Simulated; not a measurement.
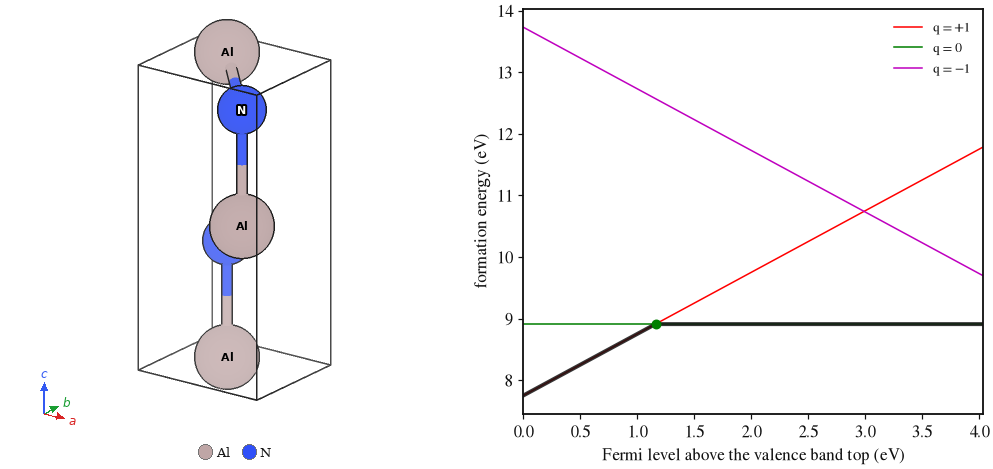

Calculation: charge states of a point defect in a periodic supercell, each relaxed, energies over the elements' standard states with the Fermi level at the host's valence band top, point-charge and potential alignment terms added, no band filling term, levels over that top; plane waves with PAW datasets; energies extrapolated to zero smearing. Level: PBE, allowed.

```
                   setting                                                        value
   host atoms in supercell                                                           48
               wave cutoff                                                       420 eV
                    k mesh                                                        2×2×2
               occupations                                                     Gaussian
            smearing width                                                      0.01 eV
                   k shift                                 (0.5, 0.5, 0.5) (mesh steps)
        start displacement                                                          0 Å
               defect kind                                                 substitution
           removed element                                                            N
             added element                                                           Sb
              defect place  (0.6667, 0.3333, 0.8808) (fraction of the host cell vector)
                  host gap                                                     4.034 eV
static dielectric xx yy zz                                           (8.29, 8.29, 9.84)
```

Cell as given: a = 3.130 Å, b = 3.130 Å, c = 5.018 Å, α = 90.00°, β = 90.00°, γ = 120.00°; 4 atoms.

Caption: Formation energy of each charge state against the Fermi level for substitution (removed N, added Sb) in AlN. The thick line follows the lowest charge state; the axis spans the host's computed gap. The cell is drawn beside the plot.

The stable charge changes at 1.16 eV (+1/0) above the valence band top. Of the charges run, the lowest is +1 at the valence band top, 0 at mid-gap and 0 at the conduction band bottom, 4.03 eV higher. With the Fermi level at mid-gap the formation energy is 8.9 eV against the elements' standard states.

Caveats: a crossing between the sampled k points may be missed; bands overlap; charged cell in a neutralising background; coarse k mesh; small supercell; starting moments lost; symmetry that the supercell leaves at the site kept.

Wall times with 48 atoms in the input: PBE single point, 3.9 s; PBE relaxation (3 runs), 62 s to 2.1 min each. They ran on 4 threads of Arm Neoverse V2. Launch command: `dft run input.yaml --threads 4 --pin off --max-ram 6144MiB --backend cpu --events-out ev --progress --plain --runs-dir out`. The times give a sense of scale, and aren't a controlled comparison. The machines were shared, and the program was a development build.
